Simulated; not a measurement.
W8Se16F (charge −1): geometry relaxation (part 3 of 3)

Continued. System: W8Se16F (defect cell, 25 atoms in the cell, total charge −1). Method: DFT PBE+D3(BJ), scalar-relativistic, plane waves, PAW, no spin polarisation; cutoff 420 eV, 3×3×2 k-mesh, Gaussian smearing of 0.01 eV. The structure derives from a Materials Project entry. It belongs to a series of runs on one base structure; here: F interstitial, charge -1, atoms relaxed at the host's cell.

Trajectory as extended XYZ, continued
```
25
Lattice="3.2790 -5.6795 0.0000 3.2790 5.6795 0.0000 0.0000 0.0000 12.7928" Properties=species:S:1:pos:R:3:forces:R:3 step=2 energy=-171401.03266 accepted=F
W     3.2894   -1.8689    3.3229   -0.0519  -0.1776   0.1651
W     1.6473    0.9622    3.2519    0.0242  -0.0539   0.0464
W     4.9356    0.9666    3.2573   -0.0603   0.0342   0.1563
W     3.2956    3.8143    3.2574    0.1126  -0.1044   0.1528
W     1.6378   -0.9437    9.5253   -0.0994  -0.0501   0.0468
W     3.2839   -3.7877    9.5127   -0.0501   0.0226   0.0166
W     3.2926    1.8990    9.4459   -0.1098   0.0335   0.1001
W     4.9357   -0.9349    9.5054   -0.0540  -0.0190   0.0711
Se    1.6332   -0.9147    4.9589    0.0360   0.0230  -0.0089
Se    3.2921   -3.7860    4.9530    0.0285   0.0190   0.0425
Se    3.2909    1.9134    4.9303   -0.0304  -0.0039   0.0309
Se    4.9507   -0.9149    4.9483   -0.0226  -0.0056   0.1767
Se    3.3070   -1.8899   11.1996   -0.2369   0.0404  -0.0322
Se    1.6766    0.9837   11.1646    0.0847  -0.1641   0.0201
Se    4.8899    0.9670   11.1765   -0.0054   0.0791  -0.1693
Se    3.2475    3.7399   11.1900    0.4271   0.0861  -0.3163
Se    1.6952   -0.9634    1.5966   -0.0489   0.1988   0.0300
Se    3.2807   -3.7294    1.6080    0.1431   0.0597  -0.0900
Se    3.2962    1.9203    1.5721   -0.0700  -0.0856  -0.0398
Se    4.9001   -0.9520    1.6321   -0.0728   0.0572  -0.4150
Se    3.2824   -1.8871    7.8420    0.0052   0.0199  -0.0313
Se    1.6280    0.9371    7.8211    0.0516   0.0018  -0.0145
Se    4.9460    0.9436    7.8072   -0.0179   0.0148  -0.0114
Se    3.2907    3.8127    7.8070    0.0067  -0.0315   0.0926
F     0.0059    0.0078   -0.0007    0.0099   0.0054  -0.0175
25
Lattice="3.2790 -5.6795 0.0000 3.2790 5.6795 0.0000 0.0000 0.0000 12.7928" Properties=species:S:1:pos:R:3:forces:R:3 step=3 energy=-171401.06556
W     3.2891   -1.8817    3.3395    0.0034  -0.0069   0.0039
W     1.6460    0.9547    3.2765   -0.0018   0.0024   0.0069
W     4.9339    0.9554    3.2760   -0.0022  -0.0027   0.0063
W     3.2895    3.8027    3.2769    0.0063  -0.0089  -0.0035
W     1.6441   -0.9322    9.4985   -0.0065   0.0065  -0.0092
W     3.2869   -3.7791    9.4984    0.0010  -0.0004   0.0059
W     3.2885    1.9060    9.4338   -0.0200  -0.0026   0.0047
W     4.9309   -0.9320    9.4983   -0.0035  -0.0001   0.0083
Se    1.6337   -0.9265    4.9749   -0.0011   0.0068  -0.0056
Se    3.2892   -3.7939    4.9739    0.0070  -0.0002  -0.0002
Se    3.2899    1.9044    4.9519   -0.0029  -0.0027  -0.0026
Se    4.9448   -0.9258    4.9731    0.0023   0.0016   0.0133
Se    3.2864   -1.8815   11.1870    0.0111   0.0044  -0.0183
Se    1.6830    0.9799   11.1529    0.0063  -0.0037  -0.0046
Se    4.8906    0.9792   11.1538    0.0073  -0.0009  -0.0099
Se    3.2875    3.7584   11.1530   -0.0009  -0.0025   0.0005
Se    1.6844   -0.9561    1.6211    0.0036   0.0062  -0.0039
Se    3.2904   -3.7350    1.6215   -0.0021   0.0077  -0.0044
Se    3.2903    1.9041    1.5901   -0.0070   0.0023  -0.0080
Se    4.8952   -0.9559    1.6215   -0.0157   0.0008  -0.0045
Se    3.2879   -1.8815    7.8228   -0.0061   0.0040   0.0029
Se    1.6315    0.9498    7.8005    0.0037  -0.0047   0.0051
Se    4.9438    0.9489    7.8000   -0.0012   0.0010   0.0014
Se    3.2870    3.8182    7.7992    0.0087  -0.0004   0.0148
F     0.0062    0.0143   -0.0098    0.0103  -0.0068   0.0009
```

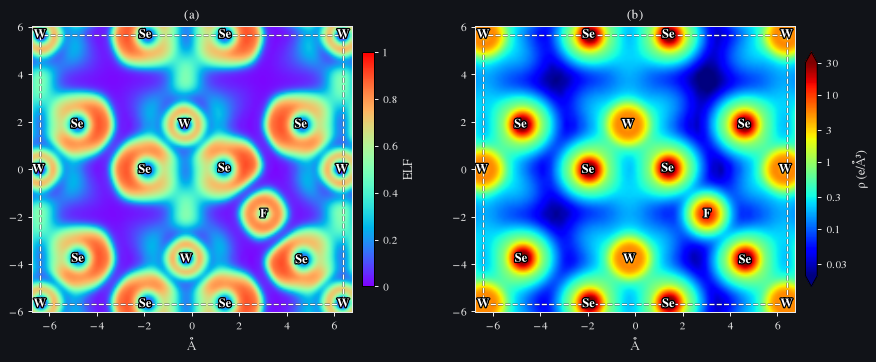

*(a) ELF; (b) valence charge density (pseudo) on the (110) plane of the calculation cell.*

W–Se (2.52 Å): ρ is about 0.56 e/Å³ halfway; the ELF is about 0.50 at the midpoint. Away from the nuclei the density in this plane falls to 0.02 e/Å³ at its lowest. The strong features right at W lie inside the PAW spheres (semicore, d or f shells) and say nothing about bonding. The fields are those of the smooth PAW valence density.

Results in brief

```tsv
quantity	value
outcome	converged
electrons treated	376
free energy	−171401.0656 eV
Fermi energy	14.004 eV
gap on the k-point mesh	0.95 eV
final volume	476.49 Å³
largest force (length of the vector) at the end	0.022 eV/Å
wall time	1.8 min (CPU time 7.1 min)
peak memory	2.6 GiB
```

The cell is charged and computed with a neutralising background, so its energy and pressure depend on the cell and aren't those of a real crystal. Spin–orbit coupling is left out, which matters for W.

Hardware: 4 threads of Intel Xeon Platinum 8259CL (Skylake/Cascade Lake). The machine was shared with other jobs. The program was a development build.
